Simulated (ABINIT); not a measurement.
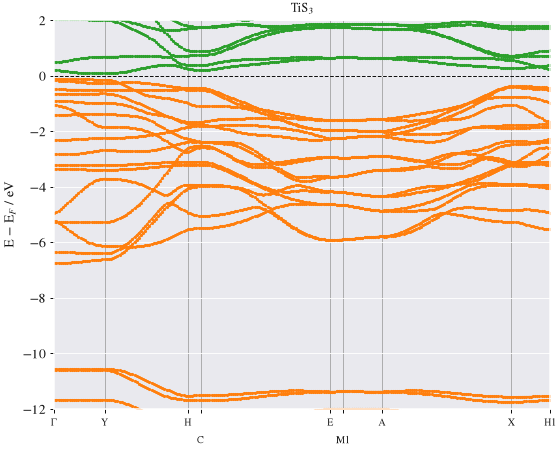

What does this figure show?

Band structure of TiS₃, space group P2_1/m, 8 atoms in the cell (a = 4.95 Å, b = 3.38 Å, c = 8.75 Å, α = 90.00°, β = 97.62°, γ = 90.00°). Computed with ABINIT: LDA, JTH PAW LDA v2.0, no spin polarisation, no spin-orbit coupling, 6×8×3 k mesh, 544 eV cutoff. Energies are counted from the Fermi level. The path runs straight from each named point to the next.

The bands leave a gap. The gap along this path is 0.20 eV, from the valence-band top at Γ to the conduction-band bottom at Y; the smallest direct gap, between Γ and Y, is only slightly larger at 0.22 eV. At Y the top valence band lies only 0.03 eV lower. The top valence level at Γ is a single band, not degenerate (spin aside). The next level lies only 0.06 eV lower. The top valence band spans 1.5 eV and the lowest conduction band 0.6 eV. The direct gaps are 2.23 eV at E, 2.27 eV at M1 and 0.64 eV at C.

Forces of over 1 eV/Å show positions far from the minimum, so gaps and moduli don't describe the material at rest. LDA, GGA and most meta-GGA functionals understate gaps. The cell is at −5 GPa in this functional. In reduced coordinates of the cell that was run, Y is (0, 0, 0.5), H is (−0.471, 0, 0.61), C is (−0.5, 0, 0.5), E is (−0.5, 0.5, 0.5), M1 is (−0.529, 0.5, 0.39), A is (−0.5, 0.5, 0), X is (−0.5, 0, 0) and H1 is (−0.529, 0, 0.39).

The LDA band structure behind this (8 atoms in its input) took 27 min (wall time) on one thread of Arm Neoverse V1. Command: `abinit run.abi > log 2>&1`. The host was shared with other jobs.
